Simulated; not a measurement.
Input of the run:

```
crystal:
  lattice:
    - [2.45740521, 1.41878449, 4.4613589]
    - [-2.45740521, 1.41878449, 4.4613589]
    - [0.0, -2.83756897, 4.4613589]
  atoms:
    - { symbol: Cr, position: [0.0, 0.0, 0.0] }
    - { symbol: Cr, position: [0.5, 0.5, 0.5] }
    - { symbol: F, position: [0.8838, 0.6162, 0.25] }
    - { symbol: F, position: [0.25, 0.8838, 0.6162] }
    - { symbol: F, position: [0.6162, 0.25, 0.8838] }
    - { symbol: F, position: [0.1162, 0.3838, 0.75] }
    - { symbol: F, position: [0.75, 0.1162, 0.3838] }
    - { symbol: F, position: [0.3838, 0.75, 0.1162] }
  symmetry: { detect: false, time_reversal: true }
kpoints:
  mp_grid: { grid: [5, 5, 5], shift: [0, 0, 0] }
magnetization:
  spin_polarized: true
scf:
  occupations: { method: gaussian, width: 0.0514 }
  lower_state_search: "off"
  max_iter: 200
hamiltonian:
  pseudopotentials: { kind: paw }
  xc: r2scan
  hubbard:
    projectors: all-electron-ortho-atomic
    sites: [{ species: Cr, l: d, u_eff: 4.36 }]
basis:
  ecutwfc: 500
  fft_grid_basis: typed
output:
  forces: true
  stress: true
  eigenvalues: true
  bader: true
  populations: true
  elf: true
  write_potential: true
  volumetric_format: npy
  dos:
    e_range: [-12, 8]
    de: 0.05
    projected: { site_lists: { Cr: [Cr], F: [F] } }
checkpoint:
  read: saved_state
```

What does the calculation give for the electronic structure?

There is a gap; over the k points computed it is 4.97 eV. By projected weight, the top eV of the valence band is F (60 %) and Cr (40 %); the bottom eV of the conduction band is Cr (80 %) and F (20 %). The upper group of valence states starts about 4.9 eV under the valence-band top, with a gap beneath it; it holds about 42 electrons a cell. The tallest peak in the window is at 7.1 eV; by projected weight it is Cr almost alone.

The run kept no symmetry, so the electronic state (orbital or magnetic order) can be less symmetric than the lattice.

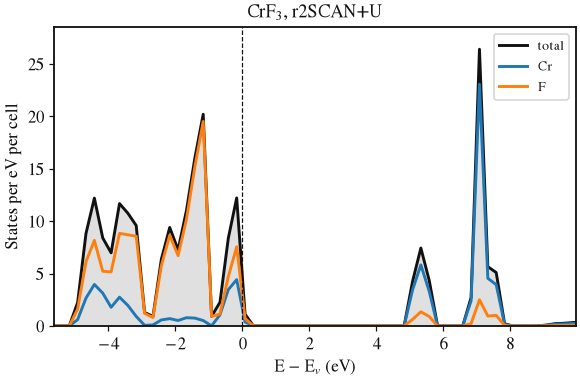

Density of states. Energies are counted from the top of the valence band. The partial curves are projected on Löwdin-orthogonalised atomic shells.

Time and hardware: the calculation behind this (8 atoms in its input) took 3.4 min on one thread (processor not recorded). The program was a development build.
